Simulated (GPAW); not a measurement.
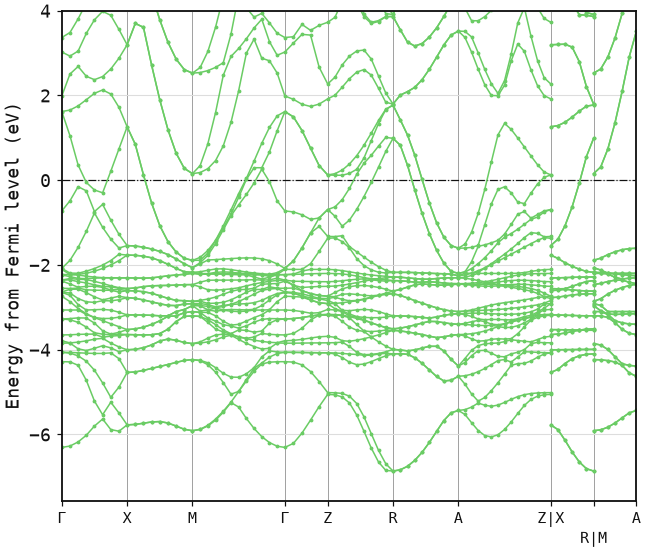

Band structure. Energies are counted from the Fermi level.

**Which Bravais lattice do the labels of the path belong to?**

A primitive tetragonal lattice: the path Γ–X–M–Γ–Z–R–A–Z|X–R|M–A runs through the special points of its Brillouin zone.

Structure: Cu2Sb, space group P4/nmm (No. 129), 6 atoms in the cell; a = 4.001 Å, c = 6.104 Å (tetragonal axes).

Method: PBE, PAW data sets generated in the run's folder for this functional, no spin polarisation, no spin-orbit coupling, 4×4×3 k mesh, 600 eV cutoff, Fermi-Dirac smearing of 0.05 eV (GPAW 26.7.0).

**Does this material conduct, going by its bands?**

A metal: bands cross the Fermi level along this path.

**Which levels at Γ lie nearest to the Fermi level?**

At Γ the nearest levels lie 0.73 eV below and 1.62 eV above the Fermi level.

The k mesh is coarse (spacing up to 0.39 Å⁻¹), so the values aren't converged. Spin-orbit coupling is left out, which matters for Sb. Bands are joined in order of energy, so crossings between the computed points show as kinks or gaps.

Run time: the PBE band structure behind this (6 atoms in its input) took 6.6 min (wall time) on one thread of Arm Neoverse V1. The host was shared, so the time is rough.
